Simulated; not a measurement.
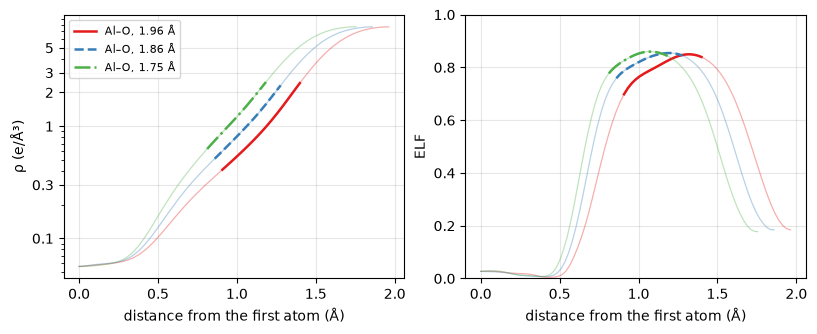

Figure 1: Al2O3. Valence electron density and ELF along straight lines between neighbouring atoms. Thin, pale parts lie inside the atomic spheres.

Space group C2/c; a cell that goes back to a database of computed crystals (as listed there, or changed since), not necessarily the ambient phase.

The calculation used DFT LDA, scalar-relativistic, plane waves, PAW.

Core electrons are frozen (PAW), and the valence fields are smoothed inside the atomic spheres.

```
Al O
1.0
     8.66004    0.00000    0.06139
     0.00000    5.69023    0.00000
    -2.10523    0.00000    4.58901
Al O
8 12
Direct
  0.16496 0.09166 0.08063
  0.66496 0.59166 0.08063
  0.33504 0.40834 0.91937
  0.83504 0.90834 0.91937
  0.16496 0.90834 0.58063
  0.66496 0.40834 0.58063
  0.33504 0.59166 0.41937
  0.83504 0.09166 0.41937
  0.28594 0.10917 0.84936
  0.78594 0.60917 0.84936
  0.00000 0.95760 0.75000
  0.50000 0.45760 0.75000
  0.21406 0.60917 0.65064
  0.71406 0.10917 0.65064
  0.21406 0.39083 0.15064
  0.71406 0.89083 0.15064
  0.00000 0.04240 0.25000
  0.50000 0.54240 0.25000
  0.28594 0.89083 0.34936
  0.78594 0.39083 0.34936
```

What can be read from the curves?

Answer. Al–O (1.96 Å): the density is about 0.51 e/Å³ at the midpoint; the ELF peaks at about 0.85 in the valence shell of O, 0.6 Å from its nucleus, and is about 0.75 at the midpoint.
Al–O (1.86 Å): the density is about 0.64 e/Å³ at the midpoint; the ELF peaks at about 0.85 in the valence shell of O, 0.7 Å from its nucleus, and is about 0.80 at the midpoint.
Al–O (1.75 Å): ρ at the midpoint is about 0.79 e/Å³; the ELF peaks at about 0.85 in the valence shell of O, 0.7 Å from its nucleus, and is about 0.80 at the midpoint.

Time and hardware: a run of the LDA cell relaxation behind this (10 atoms in its input) took 57 s (wall time) on 2 threads of virtual AMD Turin (Zen 5), with a peak memory of 0.55 GiB. Command: `dft run input.yaml --threads 2 --pin off --max-ram 5120MiB --backend cpu --events-out ev --progress --plain --runs-dir out`. The host was shared with other jobs. The program was a development build.
